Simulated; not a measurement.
## Run report: AlNi2, geometry relaxation (part 2 of 2)

AlNi2 (P-3m1, 6 atoms in the cell); DFT PBEsol, scalar-relativistic, plane waves, PAW, no spin polarisation; cutoff 420 eV, 12×12×8 k-mesh, Gaussian smearing of 0.1 eV. The structure derives from a Materials Project entry. It belongs to a series of runs on one base structure; here: volume × 0.94, shape and atoms relaxed.

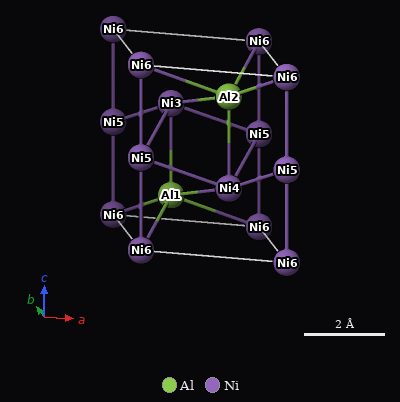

Fig. 1: The geometry at step 3 of the log (ball-and-stick view of the cell of the calculation, seen slightly off an axis; atoms are numbered from 1 in the order of the input).

```
basis re-selected at this cell: Δ(F+E_penalty+E_count) = +2.574e-7 eV, ΔP = +0.000 GPa vs the last step (what re-selecting the basis moved, of the pressure what is left beyond the Pulay correction that the steps carried, after the strain that the cell walked since its last selection, with what the two solves' SCF thresholds leave and, on support functions, any second-order correction that the steps lacked; it is no measure of the basis error at this ecutwfc). This SCF's stress stands 1.07e-2 GPa from its target on what of the cell is left free (relax.cell.stress_tol is 1.00e-1 GPa) and its largest allowed force component is 4.55e-3 eV/Å (relax.f_tol is 1.00e-2 eV/Å): within both
SCF converged after 8 iterations
Free energy (F): -24271.877259 eV
Harris-Foulkes:  -24271.877259 eV  (|F-HF|=7.28e-12)
Internal energy: -24271.864372 eV  (E = F + TS)
E sigma→0 (E₀):  -24271.870815 eV
Entropy (-TS):   -0.012887 eV (-2.148 meV/atom)
Fermi energy:    16.853364 eV
--- Per-component energies (eV) ---
  E_band       = -1164.088077
  E_kinetic    = 1201.699230
  E_local      = -16207.823874  (includes V_loc(G=0)·N_el)
  E_nonlocal   = 2572.649543
  E_hartree    = 6945.763150
  E_xc         = -425.429218
  E_vxc        = -506.992046  (∫ρ·V_xc dr)
  E_paw        = -7297.117555  (= ΣΔE_a)
  E_vpaw       = -2115.149416  (= ΣTr[D̂ρ^β])
  E_aug_tail   = 0.002152  (compensation charges beyond the density's cutoff)
  E_ewald      = -11062.435233
  E_core_change = 0.827433  (= ΣΔE_core)
  E_smearing   = -0.012887  (= −TS)
  E_closure    = 0.000000  (closes the sum)
  Σ components = -24271.877259   (vs F -24271.877259, Δ=0.00e0)
--- Forces (eV/Å), atoms counted from 1 ---
  atom   1  Al     0.00000000    -0.00000000     0.00188327
  atom   2  Al     0.00000000     0.00000000    -0.00188327
  atom   3  Ni     0.00000000     0.00000000    -0.00455414
  atom   4  Ni    -0.00000000    -0.00000000     0.00455414
  atom   5  Ni    -0.00000000     0.00000000     0.00000000
  atom   6  Ni     0.00000000    -0.00000000     0.00000000
  max |Σ_I F_I| component: 3.70e-17 eV/Å
--- Stress (GPa, compression-positive) ---
       13.498308       0.000000       0.000000
        0.000000      13.498308      -0.000000
        0.000000      -0.000000      13.514298
  P = ⅓ Tr σ = 13.5036 GPa (135.036 kbar)
--- Band table (eV; the first three rows and the last of 131) ---
  k-point 0: bands = ["-86.1702", "-86.0831", "-86.0800", "-85.7938", "-46.7483", "-46.7483", "-46.7180", "-46.6888", "-46.6740", "-46.6359", "-46.6359", "-46.6337", "-46.6337", "-46.3438", "-46.3287", "-46.3287", "5.7400", "11.2758", "11.3925", "12.6712", "12.6712", "13.1754", "13.1754", "13.3920", "13.6799", "13.6799", "13.8642", "13.8642", "15.0703", "15.0703", "15.2958", "15.3925", "15.3925", "15.4120", "16.1452", "16.1452", "16.2831", "16.2831", "17.6322", "20.0697", "20.0697", "20.9159", "20.9159", "22.1381", "23.8298", "23.9381", "23.9381"]
  k-point 1: bands = ["-86.1702", "-86.0831", "-86.0800", "-85.7939", "-46.7482", "-46.7482", "-46.7156", "-46.6881", "-46.6741", "-46.6364", "-46.6364", "-46.6332", "-46.6332", "-46.3469", "-46.3287", "-46.3287", "5.8433", "10.3529", "12.0839", "12.6825", "12.6825", "13.1176", "13.1176", "13.4831", "13.7211", "13.7211", "13.8712", "13.8712", "15.0632", "15.0632", "15.2223", "15.4325", "15.4325", "15.5379", "16.1378", "16.1378", "16.2598", "16.2598", "17.8699", "20.1578", "20.1578", "20.9509", "20.9509", "22.1367", "23.6043", "23.6440", "23.6440"]
  k-point 2: bands = ["-86.1701", "-86.0832", "-86.0799", "-85.7939", "-46.7480", "-46.7480", "-46.7102", "-46.6857", "-46.6746", "-46.6374", "-46.6374", "-46.6324", "-46.6324", "-46.3545", "-46.3287", "-46.3287", "6.1486", "9.3124", "12.5268", "12.7076", "12.7076", "13.0191", "13.0191", "13.7321", "13.7393", "13.7393", "13.9234", "13.9234", "15.0743", "15.0743", "15.1622", "15.5152", "15.5152", "15.5557", "16.1196", "16.1196", "16.1977", "16.1977", "18.6937", "20.4042", "20.4042", "21.0521", "21.0521", "22.1410", "23.0583", "23.0583", "23.2717"]
  k-point 130: bands = ["-86.1698", "-86.0811", "-86.0811", "-85.7951", "-46.7510", "-46.7510", "-46.6993", "-46.6846", "-46.6846", "-46.6361", "-46.6361", "-46.6312", "-46.6301", "-46.3583", "-46.3292", "-46.3292", "10.4282", "10.4282", "11.2068", "11.2068", "11.3377", "12.0727", "13.7644", "13.7644", "13.8319", "14.0798", "14.0798", "14.2335", "14.4227", "14.4227", "14.9230", "15.1121", "15.1662", "15.1662", "15.9425", "15.9425", "16.0689", "16.3018", "16.3018", "16.5445", "16.9493", "16.9493", "25.1713", "25.4564", "25.4564", "25.5320", "25.5320"]
--- Relaxed structure (3 steps of the walk, 3 accepted, 1 SCFs on fresh bases) ---
  F+E_penalty+E_count = -24271.87725884 eV   max|allowed force component| = 4.554e-3 eV/Å   (the final SCF, on the basis selected at the relaxed cell)
  cell:  # Å, volume = 63.1019 Å³
    - [3.895155323855704, 0.0, 3.140031444116731e-35]
    - [-1.947577661927852, 3.373303462145242, -2.283102148123873e-32]
    - [3.8731924789492556e-35, -3.2496084898384255e-32, 4.80244008450086]
  atoms:
    - { symbol: Al, position: [0.3333333333333333, 0.6666666666666666, 0.1908702405489692] }
    - { symbol: Al, position: [0.6666666666666665, 0.3333333333333333, 0.8091297594510307] }
    - { symbol: Ni, position: [0.3333333333333333, 0.6666666666666666, 0.6865098778212844] }
    - { symbol: Ni, position: [0.6666666666666665, 0.3333333333333333, 0.3134901221787155] }
    - { symbol: Ni, position: [3.3819764824132004e-36, 1.7844363625427296e-36, 0.49999999999999994] }
    - { symbol: Ni, position: [-2.4280975539352285e-35, -1.1301430296101057e-35, 0.0] }
```

Trajectory as extended XYZ (Å, eV, eV/Å), 4 frames, from step=1 to step=4:
```
6
Lattice="3.8946 0.0000 0.0000 -1.9473 3.3728 0.0000 0.0000 0.0000 4.8039" Properties=species:S:1:pos:R:3:forces:R:3 step=1 energy=-24271.87712 pressure_GPa=13.52
Al    0.0000    2.2485    0.9212    0.0000   0.0000  -0.0265
Al    1.9473    1.1243    3.8827    0.0000   0.0000   0.0265
Ni    0.0000    2.2485    3.3009    0.0000   0.0000  -0.0034
Ni    1.9473    1.1243    1.5030    0.0000   0.0000   0.0034
Ni    0.0000    0.0000    2.4019    0.0000   0.0000   0.0000
Ni    0.0000    0.0000    0.0000    0.0000   0.0000   0.0000
6
Lattice="3.8948 0.0000 0.0000 -1.9474 3.3730 0.0000 0.0000 0.0000 4.8034" Properties=species:S:1:pos:R:3:forces:R:3 step=2 energy=-24271.87717 pressure_GPa=13.52
Al    0.0000    2.2487    0.9202    0.0000   0.0000  -0.0187
Al    1.9474    1.1243    3.8832    0.0000   0.0000   0.0187
Ni    0.0000    2.2487    3.3001    0.0000   0.0000  -0.0059
Ni    1.9474    1.1243    1.5032    0.0000   0.0000   0.0059
Ni    0.0000    0.0000    2.4017    0.0000   0.0000   0.0000
Ni    0.0000    0.0000    0.0000    0.0000   0.0000   0.0000
6
Lattice="3.8952 0.0000 0.0000 -1.9476 3.3733 0.0000 0.0000 0.0000 4.8024" Properties=species:S:1:pos:R:3:forces:R:3 step=3 energy=-24271.87726 pressure_GPa=13.50
Al    0.0000    2.2489    0.9166    0.0000   0.0000   0.0019
Al    1.9476    1.1244    3.8858    0.0000   0.0000  -0.0019
Ni    0.0000    2.2489    3.2969    0.0000   0.0000  -0.0045
Ni    1.9476    1.1244    1.5055    0.0000   0.0000   0.0045
Ni    0.0000    0.0000    2.4012    0.0000   0.0000   0.0000
Ni    0.0000    0.0000    0.0000    0.0000   0.0000   0.0000
6
Lattice="3.8952 0.0000 0.0000 -1.9476 3.3733 0.0000 0.0000 0.0000 4.8024" Properties=species:S:1:pos:R:3:forces:R:3 step=4 energy=-24271.87726 pressure_GPa=13.50
Al    0.0000    2.2489    0.9166    0.0000   0.0000   0.0019
Al    1.9476    1.1244    3.8858    0.0000   0.0000  -0.0019
Ni    0.0000    2.2489    3.2969    0.0000   0.0000  -0.0046
Ni    1.9476    1.1244    1.5055    0.0000   0.0000   0.0046
Ni    0.0000    0.0000    2.4012    0.0000   0.0000   0.0000
Ni    0.0000    0.0000    0.0000    0.0000   0.0000   0.0000
```

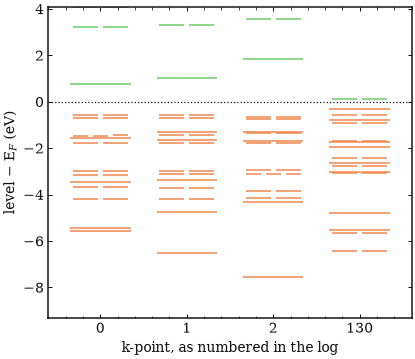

Fig. 2: Kohn–Sham levels near the Fermi level (dotted) at the few k-points that the log prints; levels within 0.02 eV of each other stand side by side. The system is metallic on the full mesh.

This output came from the following input.

Input:
```yaml
crystal:
  lattice:
    - [3.8945636952, 0.0, 0.0]
    - [-1.9472818476, 3.3727910967, 0.0]
    - [0.0, 0.0, 4.8038992862]
  atoms:
    - { symbol: Al, position: [0.3333333333, 0.6666666667, 0.1917682821] }
    - { symbol: Al, position: [0.6666666667, 0.3333333333, 0.8082317179] }
    - { symbol: Ni, position: [0.3333333333, 0.6666666667, 0.687135121] }
    - { symbol: Ni, position: [0.6666666667, 0.3333333333, 0.312864879] }
    - { symbol: Ni, position: [0.0, 0.0, 0.5] }
    - { symbol: Ni, position: [0.0, 0.0, 0.0] }
basis:
  ecutwfc: 420
kpoints:
  mp_grid: { grid: [12, 12, 8] }
hamiltonian:
  xc: pbesol
scf:
  occupations: { method: gaussian, width: 0.1 }
output:
  forces: true
  stress: true
  eigenvalues: true
relax:
  adjacent_minimum: "off"
  f_tol: 0.01
  max_steps: 30
  cell: { stress_tol: 0.1, fix: [volume] }
```

Command:
```bash
dft run input.yaml --threads 1 --pin off --max-ram 2560MiB --backend cpu --events-out ev --progress --plain --runs-dir out
```

Results in brief:

```tsv
quantity	value
outcome	converged
space group (tolerance 0.01 Å)	P-3m1 (164)
electrons treated	78
free energy	−24271.8773 eV
Fermi energy	16.853 eV
gap on the k-point mesh	none (metallic)
pressure	13.50 GPa
final volume	63.10 Å³
largest force (length of the vector) at the end	0.005 eV/Å
final cell	a = 3.895 Å, b = 3.895 Å, c = 4.802 Å, α = 90.00°, β = 90.00°, γ = 120.00°
hardware	1 thread of Intel Xeon @ 2.50GHz (Skylake/Cascade Lake), 189 GiB of memory available, shared host
wall time	3 min
peak memory	0.58 GiB
```

Remarks:

The run has no spin polarisation, so a magnetic state may lie lower. The cell is under a pressure of 13.5 GPa at this level, so it is not at its volume of zero pressure.
